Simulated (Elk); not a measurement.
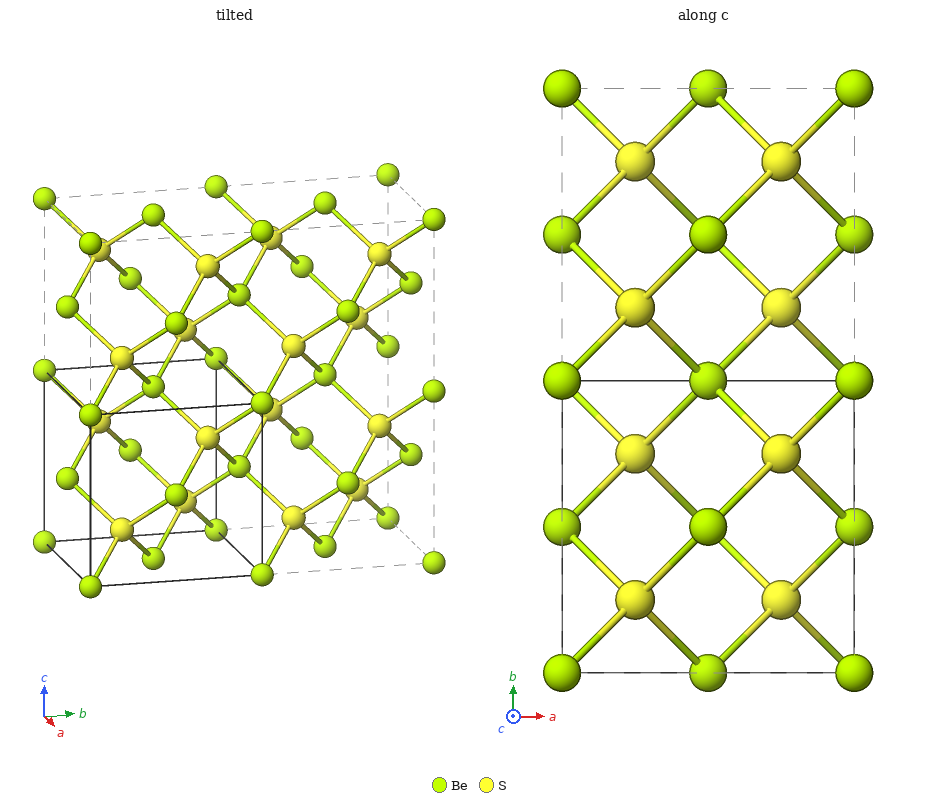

Crystal structure, ball-and-stick style, seen slightly off an axis and along the c axis. The picture spans 1×2×2 cells, one conventional unit cell being drawn with solid lines.

Characterise what is shown.

- Formula: BeS.
- Symmetry: F-43m (No. 216), face-centred cubic lattice.
- Prototype: zinc blende (sphalerite type).
- It has 8 atoms to the cell (4 Be, 4 S).
- Each Be atom has four S in a tetrahedral arrangement around it. S is linked to four Be in a tetrahedral arrangement.
- The bonds build a three-dimensional framework.

The cell started as a structure listed in the Materials Project. The cell was then strained or its atoms displaced on purpose. An electronic-structure calculation with Elk was run on it.

Time and hardware: the Elk run behind this (2 atoms in its input) took 1.8 min of wall time on one thread of Arm Neoverse N1. Launch command: `OMP_NUM_THREADS=1 elk`. The host was shared with other jobs.
